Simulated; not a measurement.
**LiAg: one change and its effect**

System: LiAg (Pm-3m, 2 atoms in the cell).
Method of run 1: DFT PBE, scalar-relativistic, plane waves, PAW, no spin polarisation.

The structure derives from an entry of the Crystallography Open Database. Text and figures count atoms from 1; the logs count them from 0 in places.

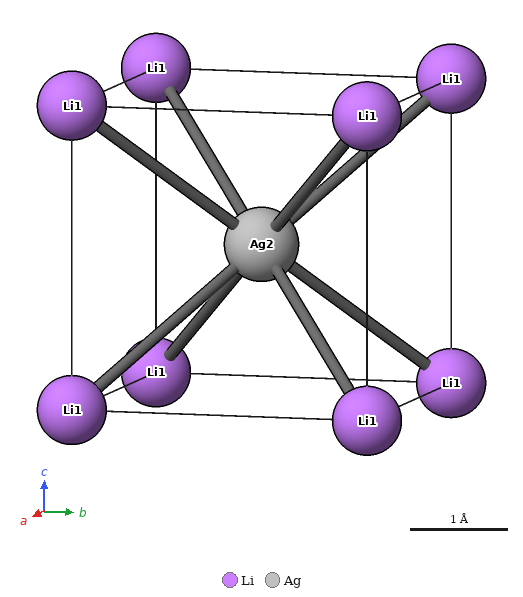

The input geometry (ball-and-stick view of the cell of the calculation, seen slightly off an axis; atoms are numbered from 1 in the order of the input).

### Input file, run 1
```yaml
crystal:
  lattice:
    - [3.1793669017, 0.0, 0.0]
    - [0.0, 3.1793669017, 0.0]
    - [0.0, 0.0, 3.1793669017]
  atoms:
    - { symbol: Li, position: [0.0, 0.0, 0.0] }
    - { symbol: Ag, position: [0.5, 0.5, 0.5] }
basis:
  ecutwfc: 420
kpoints:
  mp_grid: { grid: [16, 16, 24] }
hamiltonian:
  xc: pbe
scf:
  occupations: { method: gaussian, width: 0.1 }
output:
  forces: true
  stress: true
  eigenvalues: true
```

Launched with:
```bash
dft run input.yaml --threads 2 --pin off --max-ram 5120MiB --backend cpu --events-out ev --progress --plain --runs-dir out
```

Hardware: 2 threads of Intel Xeon (Granite Rapids), 64 GiB of memory available, shared host.

### Output, shortened to warnings, some set-up lines, iterations and results (run 1)
```
Warning: crystal.symmetry: narrowed to the stabiliser of the k-point mesh — unitary ops 48 → 16; excluded 32 operations that carry a point of the 16×16×24 mesh (shift [0, 0, 0]) off the mesh (the run samples exactly the mesh kpoints.mp_grid names, as under crystal.symmetry.detect: false, and its converged state has the mesh's symmetry, not the crystal's; ε∞, the Born charges and the force …
Basis set: ecut = 420 eV, 619 PW (Γ), exchange–correlation on 48×48×48 points (8 copies of the dense FFT grid, shifted against one another)
Symmetry: 16 space group operations
k-points: 585 of 6144
Initial density: superposition of atomic densities (neutral atoms: chi_scale 0, normalization atom), corrected by the library's trained network
[...]
SCF iter   1: F=—  HF=-7795.691975 eV  |F-HF|=—  |Δ(HF+E_count)|=         —  Δρ=6.68e-4  dr2=1.22e-4  ethr=1.77e-3  ⟨swp⟩=4.7  Hψ=39387  notcnv=0
SCF iter   2: F=—  HF=-7795.692159 eV  |F-HF|=—  |Δ(HF+E_count)|=   1.84e-4  Δρ=4.09e-4  dr2=4.87e-5  ethr=5.54e-7  ⟨swp⟩=3.0  Hψ=21295  notcnv=0  defer=1
SCF iter   3: F=—  HF=-7795.692165 eV  |F-HF|=—  |Δ(HF+E_count)|=   5.94e-6  Δρ=2.81e-4  dr2=2.51e-5  ethr=2.21e-7  ⟨swp⟩=2.1  Hψ=12823  notcnv=0  defer=1
SCF iter   4: F=—  HF=-7795.692158 eV  |F-HF|=—  |Δ(HF+E_count)|=   6.05e-6  Δρ=5.56e-5  dr2=1.01e-6  ethr=1.14e-7  ⟨swp⟩=2.0  Hψ=12179  notcnv=0  defer=1
SCF iter   5: F=-7795.692158 eV  HF=-7795.692158 eV  |F-HF|=3.94e-9  |Δ(HF+E_count)|=   3.38e-7  Δρ=7.36e-6  dr2=7.19e-9  ethr=4.59e-9  ⟨swp⟩=2.1  Hψ=12405  notcnv=0  defer=1
SCF iter   6: F=-7795.692158 eV  HF=-7795.692158 eV  |F-HF|=2.56e-10  |Δ(HF+E_count)|=  6.91e-10  Δρ=1.15e-6  dr2=1.77e-10  ethr=3.27e-11  ⟨swp⟩=2.1  Hψ=29478  notcnv=0
SCF 1 converged in 6 iterations: F = -7795.692158 eV  dr2 = 1.77e-10
SCF converged after 6 iterations
Free energy (F): -7795.692158 eV
Harris-Foulkes:  -7795.692158 eV  (|F-HF|=2.56e-10)
Internal energy: -7795.689140 eV  (E = F + TS)
E sigma→0 (E₀):  -7795.690649 eV
Entropy (-TS):   -0.003019 eV (-1.509 meV/atom)
Fermi energy:    10.109972 eV
--- Per-component energies (eV) ---
  E_band       = -436.965938
  E_kinetic    = 549.744591
  E_local      = -3017.470633  (includes V_loc(G=0)·N_el)
  E_nonlocal   = 46.080623
  E_hartree    = 1328.876635
  E_xc         = -195.722083
  E_vxc        = -248.827924  (∫ρ·V_xc dr)
  E_paw        = -3922.851609  (= ΣΔE_a)
  E_vpaw       = -424.246276  (= ΣTr[D̂ρ^β])
  E_aug_tail   = 0.000311  (compensation charges beyond the density's cutoff)
  E_ewald      = -2584.346975
  E_smearing   = -0.003019  (= −TS)
  E_closure    = 0.000000  (closes the sum)
  Σ components = -7795.692158   (vs F -7795.692158, Δ=0.00e0)
--- Forces (eV/Å), atoms counted from 1 ---
  atom   1  Li    -0.00000000    -0.00000000     0.00000000
  atom   2  Ag     0.00000000    -0.00000000     0.00000000
  max |Σ_I F_I| component: 1.13e-28 eV/Å
--- Stress (GPa, compression-positive) ---
        0.018266       0.000000       0.000000
        0.000000       0.018266       0.000000
        0.000000       0.000000      -0.211488
  P = ⅓ Tr σ = -0.0583 GPa (-0.583 kbar)
```

For run 2 the input was changed thus:
```diff
-  mp_grid: { grid: [16, 16, 24] }
+  mp_grid: { grid: [10, 10, 12] }
```

What does this change do to the results?

The free energy of run 2 is 3.0 meV per atom lower, which measures how much it depends on this numerical setting. The pressure goes from −0.06 to −0.26 GPa. The number of SCF iterations is the same. The irreducible k-points go from 585 to 147.

### Output, shortened to warnings, some set-up lines, iterations and results (run 2)
```
Warning: crystal.symmetry: narrowed to the stabiliser of the k-point mesh — unitary ops 48 → 16; excluded 32 operations that carry a point of the 10×10×12 mesh (shift [0, 0, 0]) off the mesh (the run samples exactly the mesh kpoints.mp_grid names, as under crystal.symmetry.detect: false, and its converged state has the mesh's symmetry, not the crystal's; ε∞, the Born charges and the force …
Basis set: ecut = 420 eV, 619 PW (Γ), exchange–correlation on 48×48×48 points (8 copies of the dense FFT grid, shifted against one another)
Symmetry: 16 space group operations
k-points: 147 of 1200
Initial density: superposition of atomic densities (neutral atoms: chi_scale 0, normalization atom), corrected by the library's trained network
[...]
SCF iter   1: F=—  HF=-7795.697985 eV  |F-HF|=—  |Δ(HF+E_count)|=         —  Δρ=6.15e-4  dr2=1.25e-4  ethr=1.77e-3  ⟨swp⟩=4.6  Hψ=9892  notcnv=0
SCF iter   2: F=—  HF=-7795.698180 eV  |F-HF|=—  |Δ(HF+E_count)|=   1.95e-4  Δρ=4.18e-4  dr2=6.85e-5  ethr=5.68e-7  ⟨swp⟩=3.1  Hψ=5389  notcnv=0
SCF iter   3: F=—  HF=-7795.698169 eV  |F-HF|=—  |Δ(HF+E_count)|=   1.08e-5  Δρ=6.49e-5  dr2=2.39e-6  ethr=3.11e-7  ⟨swp⟩=2.2  Hψ=3059  notcnv=0
SCF iter   4: F=—  HF=-7795.698170 eV  |F-HF|=—  |Δ(HF+E_count)|=   3.93e-7  Δρ=1.17e-4  dr2=4.12e-6  ethr=1.09e-8  ⟨swp⟩=2.0  Hψ=3680  notcnv=0
SCF iter   5: F=-7795.698169 eV  HF=-7795.698169 eV  |F-HF|=1.72e-9  |Δ(HF+E_count)|=   1.09e-6  Δρ=4.30e-6  dr2=1.76e-9  ethr=1.09e-8  ⟨swp⟩=2.2  Hψ=3388  notcnv=0
SCF iter   6: F=-7795.698169 eV  HF=-7795.698169 eV  |F-HF|=4.34e-10  |Δ(HF+E_count)|=   2.49e-9  Δρ=1.39e-6  dr2=6.68e-10  ethr=8.00e-12  ⟨swp⟩=1.3  Hψ=6833  notcnv=0
SCF 1 converged in 6 iterations: F = -7795.698169 eV  dr2 = 6.68e-10
SCF converged after 6 iterations
Free energy (F): -7795.698169 eV
Harris-Foulkes:  -7795.698169 eV  (|F-HF|=4.34e-10)
Internal energy: -7795.695980 eV  (E = F + TS)
E sigma→0 (E₀):  -7795.697074 eV
Entropy (-TS):   -0.002189 eV (-1.094 meV/atom)
Fermi energy:    10.159627 eV
--- Per-component energies (eV) ---
  E_band       = -437.127618
  E_kinetic    = 549.692292
  E_local      = -3017.266987  (includes V_loc(G=0)·N_el)
  E_nonlocal   = 46.060629
  E_hartree    = 1328.705733
  E_xc         = -195.714898
  E_vxc        = -248.818723  (∫ρ·V_xc dr)
  E_paw        = -3922.826085  (= ΣΔE_a)
  E_vpaw       = -424.204773  (= ΣTr[D̂ρ^β])
  E_aug_tail   = 0.000311  (compensation charges beyond the density's cutoff)
  E_ewald      = -2584.346975
  E_smearing   = -0.002189  (= −TS)
  E_closure    = -0.000000  (closes the sum)
  Σ components = -7795.698169   (vs F -7795.698169, Δ=0.00e0)
--- Forces (eV/Å), atoms counted from 1 ---
  atom   1  Li     0.00000000     0.00000000     0.00000000
  atom   2  Ag     0.00000000    -0.00000000     0.00000000
  max |Σ_I F_I| component: 3.79e-29 eV/Å
--- Stress (GPa, compression-positive) ---
       -0.390314       0.000000       0.000000
        0.000000      -0.390314       0.000000
        0.000000       0.000000       0.013533
  P = ⅓ Tr σ = -0.2557 GPa (-2.557 kbar)
```

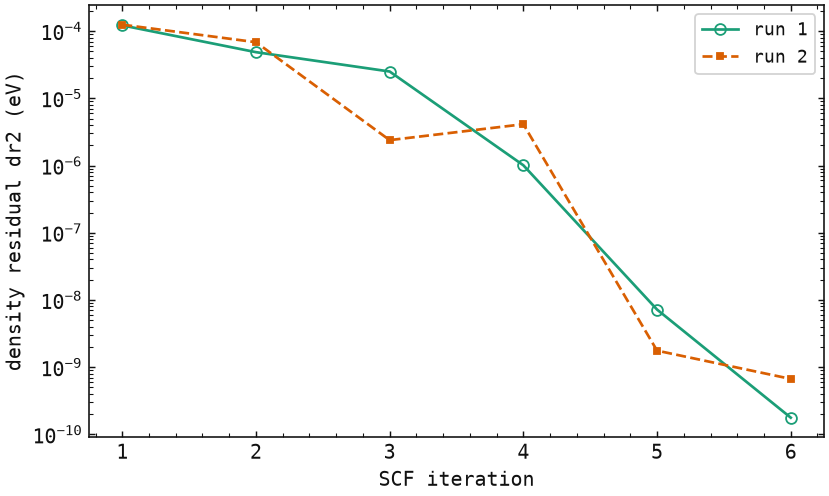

Convergence of the two runs: density residual dr2 against the SCF iteration. Run 1 takes 6 iterations in all, and run 2 takes 6.

### The two runs side by side

```csv
quantity,run 1,run 2
outcome,converged,converged
free energy per atom (eV),−3897.8461,−3897.8491
"energy per atom, smearing taken to zero (eV)",−3897.8453,−3897.8485
gap on the mesh (eV),0.00,0.00
pressure (GPa),−0.06,−0.26
largest force (eV/Å),0.000,0.000
SCF iterations,6,6
irreducible k-points,585,147
plane waves at Γ,619,619
wall time (shared host),3.5 s,0.93 s
```

For both runs: Warnings: the k-point mesh lowers the symmetry that the run can use.
